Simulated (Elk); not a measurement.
FeCo: optical-spectrum calculation (part 2 of 2)

Continued. System: FeCo (2 atoms in the cell). Method: DFT, PBE, all-electron APW+lo, Dirac cores, scalar-relativistic bands with second-variational spin-orbit coupling (Elk 11.2.3 (patched build)); R·Gmax 8, 10×10×10 k-mesh. The structure derives from an entry of the Crystallography Open Database. It belongs to a series of runs on one base structure; here: absorption at the Fe L2,3 edge.

Geometry of the input (Å; fractional positions):
```
2.8570  0.0000  0.0000
0.0000  2.8570  0.0000
0.0000  0.0000  2.8570
Fe 0.5000  0.5000  0.5000
Co 0.0000  0.0000  0.0000
```

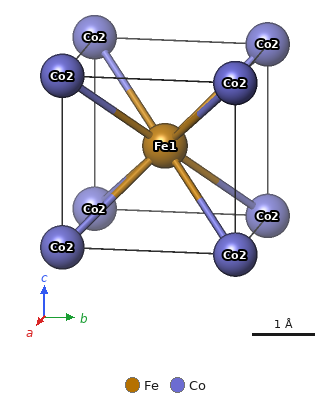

Figure 1. The structure (ball-and-stick view of the cell of the calculation, seen slightly off an axis; atoms are numbered from 1 in the order of the input).

### INFO.OUT, continued
```
Charges :
 core                        :    16.00000000
 valence                     :    37.00000000
 interstitial                :    3.144743053
 muffin-tins (core leakage)
  species : 1 (Fe)
   atom 1                    :    24.34976055     ( -0.1029102945E-06)
  species : 2 (Co)
   atom 1                    :    25.50549640     (  0.1724659987E-02)
 total in muffin-tins        :    49.85525695
 total calculated charge     :    52.99811760
 total charge                :    53.00000000
 error                       :   0.1882400121E-02

Moments :
 interstitial                :  -0.7277371725E-01
 muffin-tins
  species : 1 (Fe)
   atom 1                    :    2.581726563
  species : 2 (Co)
   atom 1                    :    2.086941164
 total in muffin-tins        :    4.668667727
 total moment                :    4.595894010

┌─────────────────┐
│ Loop number : 2 │
└─────────────────┘

Energies :
 Fermi                       :     0.24560310046567
 sum of occupied eigenvalues :     -1543.5717093043
 electron kinetic            :      2696.3698034468
 core electron kinetic       :      2069.9473516287
 Coulomb                     :     -5251.0520234489
 Coulomb potential           :     -4093.7385069712
 nuclear-nuclear             :     -473.45533776070
 electron-nuclear            :     -5478.5433909516
 Hartree                     :      700.94670526348
 Madelung                    :     -3204.1827699633
 xc potential                :     -146.02931296202
 xc effective B-field        :    -0.23618881004132
 external B-field            :      0.0000000000000
 exchange                    :     -112.86938329439
 correlation                 :     -2.4782902176760
 electron entropic           :    -0.15210063470361E-01
 total energy                :     -2670.0451035776
 (external B-field energy excluded from total)

Charges :
 core                        :    16.00000000
 valence                     :    37.00000000
 interstitial                :    3.138759126
 muffin-tins (core leakage)
  species : 1 (Fe)
   atom 1                    :    24.35167836     ( -0.1029100414E-06)
  species : 2 (Co)
   atom 1                    :    25.50956252     (  0.1722803679E-02)
 total in muffin-tins        :    49.86124087
 total calculated charge     :    52.99811950
 total charge                :    53.00000000
 error                       :   0.1880500509E-02

Moments :
 interstitial                :  -0.7323034568E-01
 muffin-tins
  species : 1 (Fe)
   atom 1                    :    2.583994517
  species : 2 (Co)
   atom 1                    :    2.083282366
 total in muffin-tins        :    4.667276883
 total moment                :    4.594046537

RMS change in Kohn-Sham potential (target) :    3.814157012     (  0.1000000000E-05)
Absolute change in total energy (target)   :    3.381367119     (  0.1000000000E-04)

[... loops left out ...]

┌──────────────────┐
│ Loop number : 27 │
└──────────────────┘

Energies :
 Fermi                       :     0.34262692936563
 sum of occupied eigenvalues :     -1538.6277522121
 electron kinetic            :      2703.2966298626
 core electron kinetic       :      2071.3747712323
 Coulomb                     :     -5253.9101436666
 Coulomb potential           :     -4091.7827773635
 nuclear-nuclear             :     -473.45533776070
 electron-nuclear            :     -5486.2518909217
 Hartree                     :      705.79708501582
 Madelung                    :     -3208.0187549848
 xc potential                :     -149.92332893962
 xc effective B-field        :    -0.21827785188907
 external B-field            :      0.0000000000000
 exchange                    :     -113.16317537851
 correlation                 :     -2.4778824768133
 electron entropic           :    -0.17258743014753E-01
 total energy                :     -2666.2718304023
 (external B-field energy excluded from total)

Charges :
 core                        :    16.00000000
 valence                     :    37.00000000
 interstitial                :    2.953756895
 muffin-tins (core leakage)
  species : 1 (Fe)
   atom 1                    :    24.43038122     ( -0.1029101551E-06)
  species : 2 (Co)
   atom 1                    :    25.61586189     (  0.1677687502E-02)
 total in muffin-tins        :    50.04624311
 total calculated charge     :    52.99816831
 total charge                :    53.00000000
 error                       :   0.1831685969E-02

Moments :
 interstitial                :  -0.9650669082E-01
 muffin-tins
  species : 1 (Fe)
   atom 1                    :    2.678085304
  species : 2 (Co)
   atom 1                    :    1.699832876
 total in muffin-tins        :    4.377918181
 total moment                :    4.281411490

RMS change in Kohn-Sham potential (target) :   0.6282384909E-06 (  0.1000000000E-05)
Absolute change in total energy (target)   :   0.2130031589E-05 (  0.1000000000E-04)

Convergence targets achieved

┌──────────────────┐
│ Loop number : 28 │
└──────────────────┘

Energies :
 Fermi                       :     0.34262688807194
 sum of occupied eigenvalues :     -1538.6277543798
 electron kinetic            :      2703.2966332741
 core electron kinetic       :      2071.3747691372
 Coulomb                     :     -5253.9101474076
 Coulomb potential           :     -4091.7827751951
 nuclear-nuclear             :     -473.45533776070
 electron-nuclear            :     -5486.2519005159
 Hartree                     :      705.79709086894
 Madelung                    :     -3208.0187598101
 xc potential                :     -149.92333598113
 xc effective B-field        :    -0.21827762931284
 external B-field            :      0.0000000000000
 exchange                    :     -113.16317558336
 correlation                 :     -2.4778824894544
 electron entropic           :    -0.17258753608120E-01
 total energy                :     -2666.2718309599
 (external B-field energy excluded from total)

Charges :
 core                        :    16.00000000
 valence                     :    37.00000000
 interstitial                :    2.953756756
 muffin-tins (core leakage)
  species : 1 (Fe)
   atom 1                    :    24.43038045     ( -0.1029103265E-06)
  species : 2 (Co)
   atom 1                    :    25.61586280     (  0.1677687300E-02)
 total in muffin-tins        :    50.04624324
 total calculated charge     :    52.99816831
 total charge                :    53.00000000
 error                       :   0.1831685788E-02

Moments :
 interstitial                :  -0.9650712198E-01
 muffin-tins
  species : 1 (Fe)
   atom 1                    :    2.678080394
  species : 2 (Co)
   atom 1                    :    1.699837040
 total in muffin-tins        :    4.377917434
 total moment                :    4.281410312

┌──────────────────────────────┐
│ Self-consistent loop stopped │
└──────────────────────────────┘

Warning : the lowest level lies among the core levels :   -25.37610215      -3.153340592

Warning : core states of species 2 leak from the muffin-tin :   0.1677687300E-02

Warning : degenerate sets left as the solver has them : 162

Wrote STATE.OUT
```

### File EVALCORE.OUT
```
Species :    1 (Fe), atom :    1
 n =  1, l =  0, k =  1 :   -256.5802326
 n =  2, l =  0, k =  1 :   -29.52433543

Species :    2 (Co), atom :    1
 n =  1, l =  0, k =  1 :   -278.3758910
 n =  2, l =  0, k =  1 :   -32.42151369
 n =  2, l =  1, k =  1 :   -28.04460783
 n =  2, l =  1, k =  2 :   -27.49980948
 n =  3, l =  0, k =  1 :   -3.153340592
```

### File LINENGY.OUT
```
Species : 1 (Fe), atom : 1
 APW functions :
  l = 0, energy derivative = 0 :   0.1500000000
  l = 1, energy derivative = 0 :   0.1500000000
  l = 2, energy derivative = 0 :   0.1500000000
  l = 3, energy derivative = 0 :   0.1500000000
  l = 4, energy derivative = 0 :   0.1500000000
  l = 5, energy derivative = 0 :   0.1500000000
  l = 6, energy derivative = 0 :   0.1500000000
  l = 7, energy derivative = 0 :   0.1500000000
  l = 8, energy derivative = 0 :   0.1500000000
  l = 9, energy derivative = 0 :   0.1500000000
  l = 10, energy derivative = 0 :   0.1500000000
 local-orbital functions :
  l.o. = 1, l = 0, energy derivative = 0 :   0.1500000000
  l.o. = 1, l = 0, energy derivative = 1 :   0.1500000000
  l.o. = 2, l = 1, energy derivative = 0 :   0.1500000000
  l.o. = 2, l = 1, energy derivative = 1 :   0.1500000000
  l.o. = 3, l = 2, energy derivative = 0 :   0.1500000000
  l.o. = 3, l = 2, energy derivative = 1 :   0.1500000000
  l.o. = 4, l = 0, energy derivative = 0 :   0.1500000000
  l.o. = 4, l = 0, energy derivative = 0 :   -2.858949936
  l.o. = 5, l = 1, energy derivative = 0 :   0.1500000000
  l.o. = 5, l = 1, energy derivative = 0 :   -1.611319664
  l.o. = 6, l = 2, energy derivative = 0 :   0.1500000000
  l.o. = 6, l = 2, energy derivative = 0 :   0.3457989410
  l.o. = 7, l = 1, energy derivative = 0 :   0.1500000000
  l.o. = 7, l = 1, energy derivative = 0 :   -25.06630680
  l.o. = 8, l = 1, energy derivative = 0 :   0.1500000000
  l.o. = 8, l = 1, energy derivative = 1 :   0.1500000000
  l.o. = 8, l = 1, energy derivative = 2 :   0.1500000000
  l.o. = 9, l = 2, energy derivative = 0 :   0.1500000000
  l.o. = 9, l = 2, energy derivative = 1 :   0.1500000000
  l.o. = 9, l = 2, energy derivative = 2 :   0.1500000000

Species : 2 (Co), atom : 1
 APW functions :
  l = 0, energy derivative = 0 :   0.1500000000
  l = 1, energy derivative = 0 :   0.1500000000
  l = 2, energy derivative = 0 :   0.1500000000
  l = 3, energy derivative = 0 :   0.1500000000
  l = 4, energy derivative = 0 :   0.1500000000
  l = 5, energy derivative = 0 :   0.1500000000
  l = 6, energy derivative = 0 :   0.1500000000
  l = 7, energy derivative = 0 :   0.1500000000
  l = 8, energy derivative = 0 :   0.1500000000
  l = 9, energy derivative = 0 :   0.1500000000
  l = 10, energy derivative = 0 :   0.1500000000
 local-orbital functions :
  l.o. = 1, l = 0, energy derivative = 0 :   0.1500000000
  l.o. = 1, l = 0, energy derivative = 1 :   0.1500000000
  l.o. = 2, l = 1, energy derivative = 0 :   0.1500000000
  l.o. = 2, l = 1, energy derivative = 1 :   0.1500000000
  l.o. = 3, l = 2, energy derivative = 0 :   0.1500000000
  l.o. = 3, l = 2, energy derivative = 1 :   0.1500000000
  l.o. = 4, l = 1, energy derivative = 0 :   0.1500000000
  l.o. = 4, l = 1, energy derivative = 0 :   -1.803735346
  l.o. = 5, l = 2, energy derivative = 0 :   0.1500000000
  l.o. = 5, l = 2, energy derivative = 0 :   0.3240993641
  l.o. = 6, l = 2, energy derivative = 0 :   0.1500000000
  l.o. = 6, l = 2, energy derivative = 1 :   0.1500000000
  l.o. = 6, l = 2, energy derivative = 2 :   0.1500000000
```

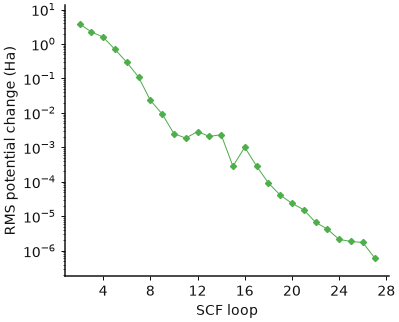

Figure 2. Convergence of the self-consistent field: RMS potential change against the SCF loop. The residual comes down, with one marked jump up, by a factor of about 4, at step 16.

### Results in brief

- outcome: converged
- space group (tolerance 0.01 Å): Pm-3m (221)
- total energy: −2666.271831 hartree
- Fermi energy: 0.342627 hartree
- hardware: 1 thread of Arm Neoverse V2, 24 GiB of memory available, shared host
- wall time: 11 min
- peak memory: 0.21 GiB

The electronic state found may not be the lowest one. The program warns: spin-orbit splittings by the second variation are low, by 9 per cent in xenon's p shell and 22 in radon's: local-orbitals by j (lorbdm 7 and 8, zora) mend levels alone; the lowest level lies among the core levels :   -25.37610215      -3.153340592 is it the species file's wish, or a core state in the basis a second time?; core states of species 2 leak from the muffin-tin; degenerate sets left as the solver has them.
